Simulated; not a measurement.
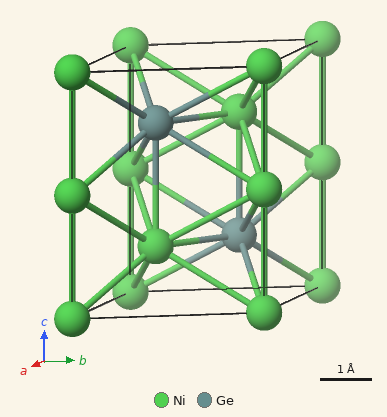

Drawn in the ball-and-stick manner and seen slightly off an axis. The parallelepiped is the conventional unit cell.

Ni₂Ge, space group P6_3/mmc (No. 194), a = 3.90 Å, b = 3.90 Å, c = 4.94 Å, α = 90.00°, β = 90.00°, γ = 120.00°.

All computed values are from the program, DFT r2SCAN, scalar-relativistic, plane waves, PAW. Settings: 500 eV cutoff, a 12×12×8 mesh of k-points, Gaussian smearing of 0.1 eV, no spin polarisation (a spin-restricted run, not always the ground state).

Question: Classify it as metallic or gapped, with the value.

Answer: No gap: in this calculation bands cross the Fermi level.

Question: Would the cell expand or shrink if it could?

Answer: The computed pressure is 13.9 GPa (compressed: it would expand). The stress isn't hydrostatic: its largest component is 14.7 GPa in size.

The cell started as a structure listed in the Materials Project. Later steps of the study changed the cell or its atoms. The program was used for an electronic-structure calculation on it.

At this level of theory the cell isn't at rest (compressed, at 14 GPa), so its distances can differ from those at equilibrium, the more so the softer the solid.

Timing: the r2SCAN single point behind this (6 atoms in its input) took 95 s on one thread of AMD EPYC 7R43 (Zen 3), with a peak memory of 0.75 GiB. The command was `dft run input.yaml --threads 1 --pin off --max-ram 2560MiB --backend cpu --events-out ev --progress --plain --runs-dir out`. The host was shared with other jobs. The program was a development build.
